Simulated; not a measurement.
System: CoSi₂, space group Fm-3m (No. 225).

Starting cell:
```xyz
9
Lattice="2.6563 -2.6563 0.0000 2.6563 0.0000 -2.6563 5.3125 5.3125 5.3125" Properties=species:S:1:pos:R:3 pbc="T T T"
Co    7.7475    2.4350    5.0912
Co    5.0912    2.4350    2.4350
Co    5.0912   -0.2213   -0.2213
Si    6.4194    1.1069    1.1069
Si    3.7631   -1.5494    1.1069
Si    6.4194    3.7631    3.7631
Si    3.7631   -1.5494   -1.5494
Si    9.0756    1.1069    1.1069
Si    3.7631    1.1069    1.1069
```

Calculation: rigid opening of a crystal across a plane by lengthening cell vector c along the normal, one cut a cell, unrelaxed, by plane-wave density functional theory with PAW datasets, free energies less that of the undisturbed cell; scalar-relativistic. Level: PBEsol, no spin polarisation.

- wave cutoff: 420 eV
- k mesh: 14×14×5
- occupations: Gaussian
- smearing width: 0.15 eV
- k shift: (0, 0, 0) (mesh steps)
- start: relaxed
- height of the cut: 0 (fraction of cell vector c)

Predict the separation energy and traction against opening. The opening takes the values −0.30, 0.00, 0.25, 0.50, 1.00, 2.00, 3.00, 6.00 Å.

The energy rises on both sides of the starting structure, which is therefore the lowest of these points. The separation energy is 936.3 mJ/m² at opening −0.30 Å and 5706.8 mJ/m² at 6.00 Å; the lowest computed point is at opening 0.00 Å (0.0 mJ/m²). The traction goes from −73 GPa at opening −0.30 Å to 0 GPa at 6.00 Å, not monotonically, with a high of 33 GPa at 0.50 Å. The greatest sampled traction is 33.1 GPa. The opening at greatest traction is 0.5 Å.

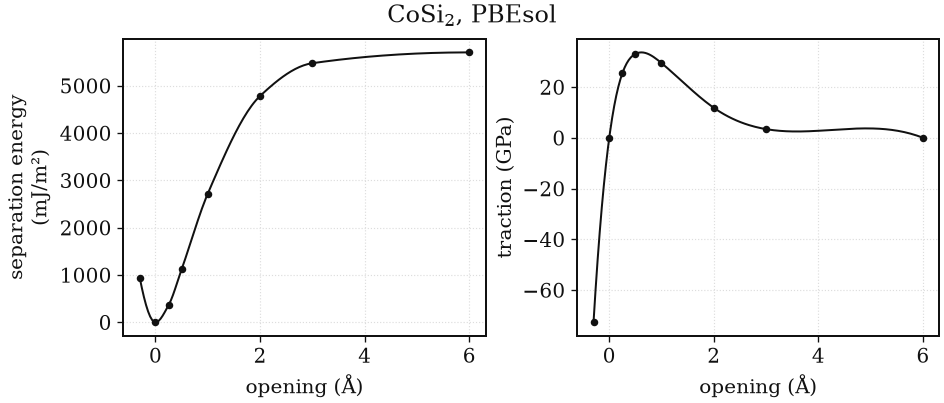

Limits of the calculation: no spin polarisation, a magnetic state may lie lower.

Cost: 8 of the runs behind this (PBEsol single point; inputs of 9 atoms) took 18 to 53 s of wall time each (median 35 s), on 2 threads of Arm Neoverse V1. Launch command: `dft run input.yaml --threads 2 --pin off --max-ram 5120MiB --backend cpu --events-out ev --progress --plain --runs-dir out`. The hosts were shared, and the program was a development build.
